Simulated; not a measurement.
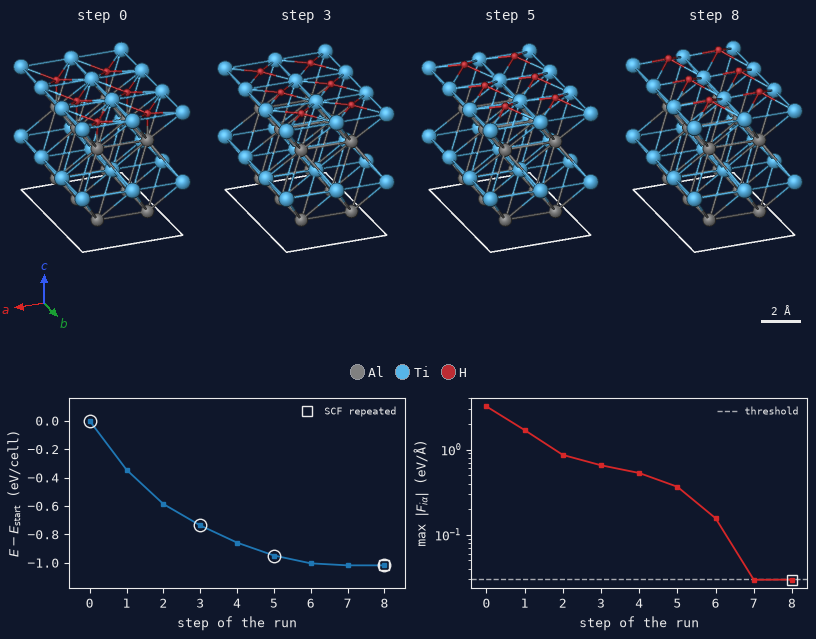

Frames of a constrained relaxation of a slab of composition Ti₂Al₂H (cut from the P4/mmm phase), marked on the history of the run. The picture is a ball-and-stick view of the 2 × 3 repeat of the cell, outlined in the plane, without the vacuum, seen from a free direction.

Case: H put over an Al atom of a lower plane. The slab is the (0 0 1) face of TiAl with H on it. 2 atoms are held fixed.

All numbers below come from an electronic-structure code, DFT PBEsol, scalar-relativistic, plane waves, PAW.

Input file:
```yaml
crystal:
  lattice:
    - [2.7951585984, 0.0, 0.0]
    - [0.0, 2.7951585984, 0.0]
    - [0.0, 0.0, 25.0581107127]
  atoms:
    - { symbol: Al, position: [0.5, 0.5, 0.339211527] }
    - { symbol: Ti, position: [0.0, 0.0, 0.4197990167] }
    - { symbol: Al, position: [0.5, 0.5, 0.5009340684] }
    - { symbol: Ti, position: [0.0, 0.0, 0.5775789365] }
    - { symbol: H, position: [0.5, 0.5, 0.5616160411] }
basis:
  ecutwfc: 420
kpoints:
  mp_grid: { grid: [10, 10, 1] }
hamiltonian:
  xc: pbesol
scf:
  occupations: { method: gaussian, width: 0.1 }
output:
  forces: true
  eigenvalues: true
  write_density: true
  write_potential: true
  elf: true
  volumetric_format: npy
relax:
  adjacent_minimum: "off"
  f_tol: 0.03
  max_steps: 70
  constraints: [{ sites: [0, 1] }]
efield:
  axis: 3
  dipole_correction: true
  ramp_width: 0.04
```

Command:
```bash
dft run input.yaml --threads 1 --pin off --max-ram 2560MiB --backend cpu --events-out ev --progress --plain --runs-dir out
```

What happens along the run?

Answer. The largest move is that of H5, 1.22 Å along the normal (+c). Largest moves by element: H 1.22 Å, Ti 0.08 Å. Al stays in place. The cell doesn't change. Some distances before and after: Al3–H5 1.521 → 2.742 Å, Ti4–H5 2.017 → 2.113 Å, Al3–Ti4 2.756 → 2.809 Å. Near contacts open: Al3–H5 (1.52 → 2.74 Å). Bond angles that change, for instance: Ti4–H5–Ti4 157.1° → 138.6°, Ti4–H5–Ti4 87.7° → 82.8°. Over 7 accepted moves (8 points after the start) the energy falls by 1.018 eV per cell of the calculation. The largest force component left free by the constraints goes from 3.2 to 0.03 eV/Å. 1 step only repeated the SCF at the same geometry. The run took 96 s on 1 thread of Arm Neoverse V1 (shared host), peak memory 0.41 GiB. From step 0 to 3: H5 moves most (0.47 Å), energy −0.736 eV per cell of the calculation. From step 3 to 5: H5 moves most (0.40 Å), energy −0.212 eV per cell of the calculation. From step 5 to 8: H5 moves most (0.36 Å), energy −69.4 meV per cell of the calculation.

Limits of the set-up: the periodic images lie only 2.8 Å apart, so the values are limited by the cell's size.
